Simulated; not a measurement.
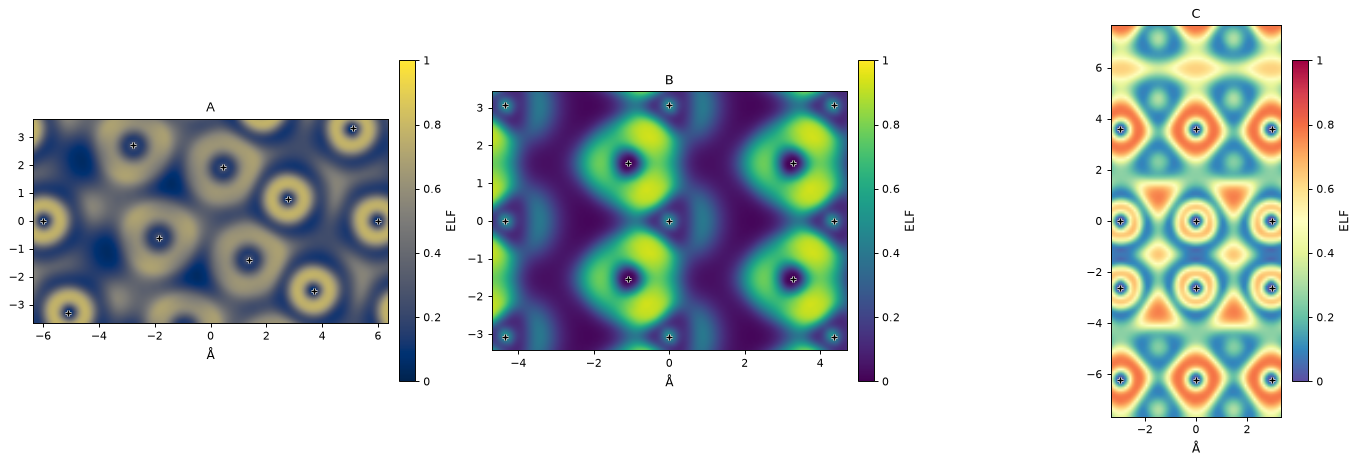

The electron localisation function of 3 systems, each on a plane through atoms (crosses mark nuclei in the plane).

Method: DFT PBEsol, scalar-relativistic, plane waves, PAW.

System 1: NbAs, the (010) plane of the conventional cell. Space group Cm.

System 2: Ti$_{3}$C$_{2}$, the (010) plane of the conventional cell. Space group P6₃/mmc; a cell that goes back to a database of computed crystals (as listed there, or changed since), not necessarily the ambient phase; computed pressure about 10 GPa in this cell; computed without spin polarisation.

```cif
data_structure
_symmetry_space_group_name_H-M 'P 1'
_symmetry_Int_Tables_number 1
_cell_length_a 2.9888
_cell_length_b 2.9888
_cell_length_c 14.6315
_cell_angle_alpha 90.000
_cell_angle_beta 90.000
_cell_angle_gamma 120.000
_cell_volume 113.19
loop_
_atom_site_label
_atom_site_type_symbol
_atom_site_fract_x
_atom_site_fract_y
_atom_site_fract_z
_atom_site_occupancy
Ti1 Ti 0.33333 0.66667 0.84046 1
Ti2 Ti 0.66667 0.33333 0.34046 1
Ti3 Ti 0.66667 0.33333 0.15954 1
Ti4 Ti 0.33333 0.66667 0.65954 1
Ti5 Ti 0.00000 0.00000 0.00000 1
Ti6 Ti 0.00000 0.00000 0.50000 1
C1 C 0.66667 0.33333 0.91328 1
C2 C 0.33333 0.66667 0.41328 1
C3 C 0.66667 0.33333 0.58672 1
C4 C 0.33333 0.66667 0.08672 1
```

System 3: SiC, the (011) plane of the conventional cell. Space group F-43m.

Match each panel to its system.

Answer. Panel A is system 1, NbAs: the plane holds Nb and As. Nb–As (2.59 Å): the ELF is about 0.40 at the midpoint. Panel B is system 3, SiC: the plane holds Si and C. Si–C (1.89 Å): the ELF peaks at about 0.95 between the atoms; localised, covalent bonding. Panel C is system 2, Ti$_{3}$C$_{2}$: the plane holds Ti and C. Ti–Ti (2.65 Å): the ELF is about 0.10 at the midpoint (no localised pair shows between them).

Time and hardware: 3 timed runs behind this (inputs of 2 to 10 atoms) took 1.8 s to 5.4 min of wall time each, on 1 to 2 threads of AMD EPYC 7R43 (Zen 3) or Intel Xeon Platinum 8375C (Ice Lake). For example: PBEsol single point (2 atoms), 1.8 s on 2 threads; PBEsol relaxation (8 atoms), 5.4 min on one thread. Launch command of the longest: `dft run input.yaml --threads 1 --pin off --max-ram 2560MiB --backend cpu --events-out ev --progress --plain --runs-dir out`. Each time covers all that its run computed. The hosts were shared, so the times are rough. The program was a development build.
